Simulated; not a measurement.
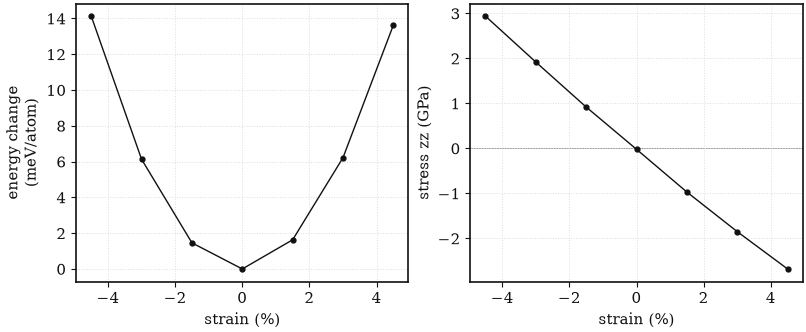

The plot gives the computed energy change and stress zz against strain for Te, space group P3_121 (No. 152).

Structure:
```xyz
3
Lattice="4.5226 0.0000 0.0000 -2.2613 3.9167 0.0000 0.0000 0.0000 5.9555" Properties=species:S:1:pos:R:3 pbc="T T T"
Te    3.3114    0.0000    1.9852
Te   -1.6557    2.8678    3.9703
Te    0.6056    1.0489    0.0000
```

How it was computed, with an electronic-structure code: energy, stress and cell of a relaxed crystal along a series of strains, atoms and what the cell freedom names relaxed within the symmetry; stress is positive in compression; plane waves with PAW datasets, Γ-centred k mesh; energies extrapolated to zero smearing. Level: PBE, no spin polarisation.

```csv
setting,value
wave cutoff,420 eV
k mesh,12×12×6
occupations,Gaussian
smearing width,0.01 eV
strain kind,stretch along c with a and b held
cell freedom,"cell held, only c stretched"
```

> Is the given structure stable along this path?

Yes: the energy rises on both sides of the starting structure, which is therefore a minimum along this path.

> How does the stress zz vary with strain?

It falls from 2.94 GPa at strain −4.5 % to −2.68 GPa at 4.5 %, and changes sign near 0.0 %.

Keep in mind: a crossing between the sampled k points may be missed; the gap is small or closes, and spin-orbit coupling could change it.

Wall time of the runs with 3 atoms in the input: PBE single point, 26 s on one thread of Arm Neoverse V2; PBE relaxation (6 runs), 68 to 90 s each on one thread of Arm Neoverse V1. Launch command: `dft run input.yaml --threads 1 --pin off --max-ram 2560MiB --backend cpu --events-out ev --progress --plain --runs-dir out`. This isn't a like-for-like benchmark. The hosts were shared with other jobs. The program was a development build.
